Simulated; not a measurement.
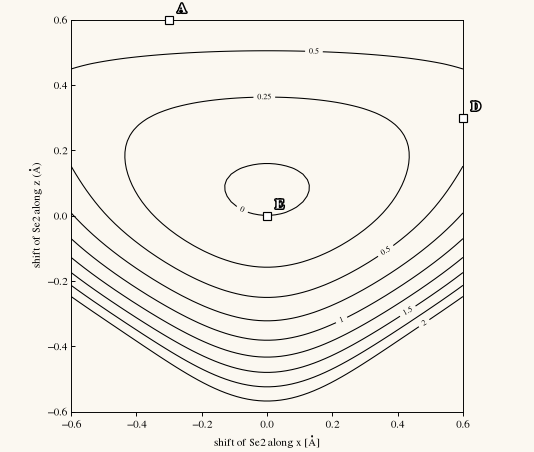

SnSe₂ (P-3m1, No. 164; 3 atoms in the cell). Atom Se2 is moved over a plane while all other atoms and the cell stay fixed (its periodic images move with it) (x along [1 0 0], y along [1 2 0], z along [0 0 1] of the conventional cell). The first coordinate is: shift of Se2 along x; the second: shift of Se2 along z. The grid has 5 × 5 points; 15 points were computed and 10 follow by symmetry. Points are written as (first, second). All energies are given in eV per cell relative to the lowest grid point. The reference cell is the one listed in the database, not relaxed at this level. Level of theory: DFT PBE, scalar-relativistic, plane waves, PAW. Settings: cutoff 420 eV, k-mesh 12×12×6 in the order of the run's cell vectors, gaussian smearing 0.05 eV, no spin polarisation.

Drawn: contour lines labelled in eV (none above 2), lettered points. Between grid points the surface is interpolated.

Q: Rank the lettered points by energy, lowest first.

A: E (0.00 eV), D (0.43 eV), A (0.68 eV).
